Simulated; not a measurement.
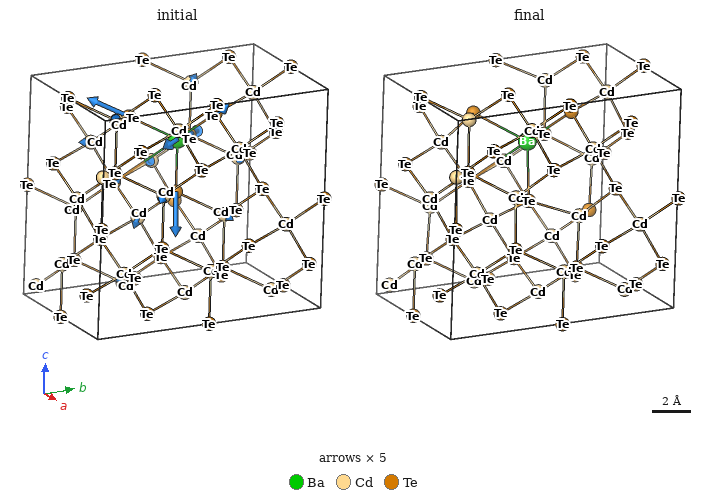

The structure of a defect cell of composition BaCd23Te24 before (left) and after (right) a relaxation, at one scale. The blue arrows give the displacements, magnified 5 times.

The picture is a ball-and-stick view of the cell of the calculation (origin shifted), seen slightly off an axis.

Case: Ba on a Cd site (b), charge +0, atoms relaxed at the host's cell.

Method: DFT PBE, scalar-relativistic, plane waves, PAW. (plane-wave cutoff 420 eV; k-point mesh 2 × 2 × 2; occupations gaussian; smearing width 0.01 eV; mesh shifted by (0.5, 0.5, 0.5); no spin polarisation; atoms relaxed in a fixed cell; force threshold 0.025 eV/Å; at most 45 steps)

Describe what moved and what it gained.

Answer. The run was cut off at its time limit before it had confirmed the relaxation, so the last structure need not be the relaxed one. Over 5 geometry steps the energy falls by 2.159 eV per cell of the calculation. The largest force component goes from 2.9 to 0.05 eV/Å. The largest moves, 0.50 Å, are those of Te atoms. Largest moves by element: Te 0.50 Å, Ba 0.23 Å, Cd 0.14 Å. The cell doesn't change. Some distances before and after: Ba–Te 2.871 → 3.317 Å, Ba–Te 2.866 → 3.295 Å, Ba–Te 4.794 → 4.449 Å, Cd–Te 2.866 → 2.823 Å. Among the angles between lasting bonds that change: Ba–Te–Cd 109.6° → 98.0°, Te–Cd–Te 109.3° → 99.4°, Te–Cd–Te 109.3° → 101.1°. Cost: 25 min on 4 threads of Intel(R) Xeon(R) Processor @ 2.50GHz (Skylake/Cascade Lake), with other jobs on the host, peak memory 7.1 GiB.
